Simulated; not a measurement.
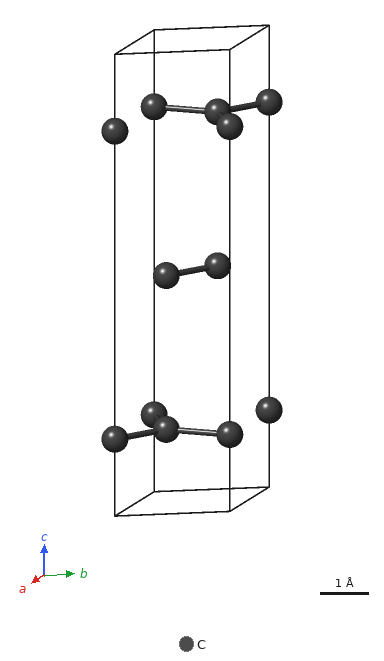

Phonons of solid C, space group R-3m (No. 166), at the zone centre. Style: ball-and-stick. Shown: the conventional cell (3 times the calculation's cell), slightly off an axis. Lengths and directions refer to the drawn axes.

All numbers below come from DFT LDA, scalar-relativistic, plane waves, PAW. Set-up: plane-wave cutoff 420 eV; k-point mesh 12 × 12 × 12; occupations fixed; no spin polarisation.

Frequencies are those without the non-analytic (LO–TO) term.

**Which optical modes does it have, at what frequencies, and is it stable there?**

The calculation's cell holds 2 atoms, so there are 3 optical modes, in 2 levels. The optical modes span A₁g + E_g. No level is unstable.

| level | symmetry | frequency (cm⁻¹) | activity |
| --- | --- | --- | --- |
| 1 | A₁g | 884 | Raman-active |
| 2 | E_g | 1603 | Raman-active |

The modes drawn as arrows (one member of each degenerate set):

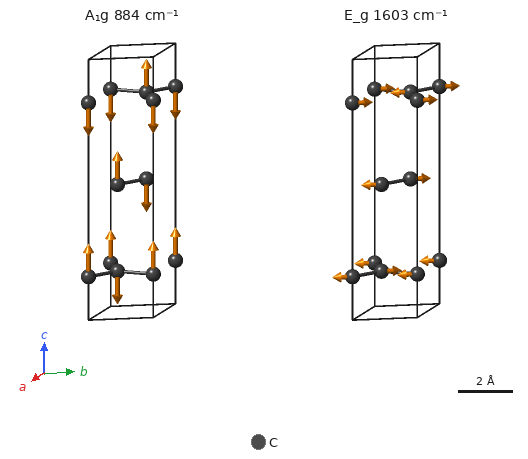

Limits of the set-up: without a dispersion correction the spacing of layers or molecules that only dispersion holds together is unreliable.

Cost: a run of the LDA phonon calculation behind this took 3.9 min (wall time) on one thread of Intel Xeon at 2.5 GHz (Skylake/Cascade Lake), with a peak memory of 1.6 GiB. Launch command: `dft run input.yaml --threads 1 --pin off --max-ram 3072MiB --backend cpu --events-out ev --progress --plain --runs-dir out`. The host was shared with other jobs. The program was a development build.
